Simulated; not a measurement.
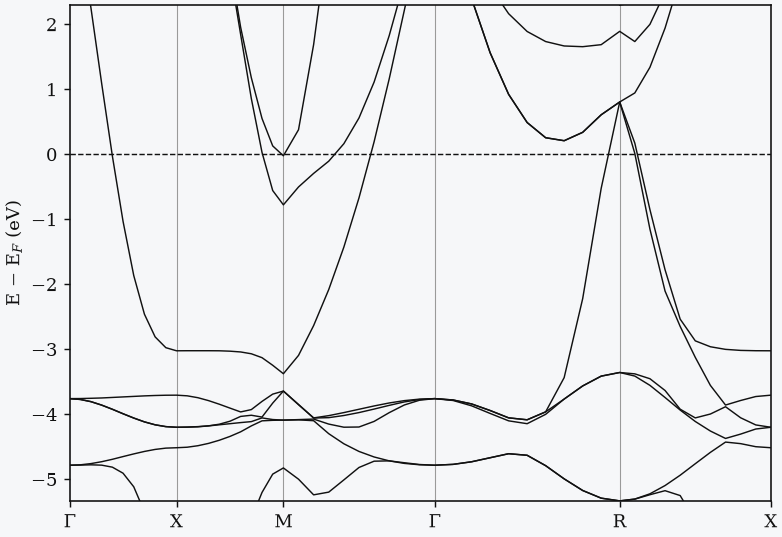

Band structure. Energies are counted from the Fermi level.

### Which Bravais lattice do the labels of the path belong to?

A simple cubic lattice: the path Γ–X–M–Γ–R–X runs through the special points of its Brillouin zone.

Calculation on CsCl-type CuAl, space group Pm-3m (No. 221), 2 atoms in the cell; cubic a = 2.998 Å.

Level of theory: PBEsol, all-electron LAPW, no spin polarisation, no spin-orbit coupling, 9×9×9 k mesh, Fermi-Dirac smearing of 0.05 eV.

### Is there a gap at the Fermi level?

A metal: bands cross the Fermi level along this path.

### On which lines of the path do bands cross the Fermi level?

Bands cross the Fermi level on every line of the path.

The cell is at −5 GPa in this functional. The cell comes from a database of computed structures, and whether it is the stable form of this composition wasn't checked. Bands are joined in order of energy, so crossings between the computed points show as kinks or gaps.

The PBEsol band structure behind this (2 atoms in its input) took 14 s of wall time on one thread of Arm Neoverse N1, with a peak memory of 0.27 GiB. The host was shared with other jobs. The program was a development build.
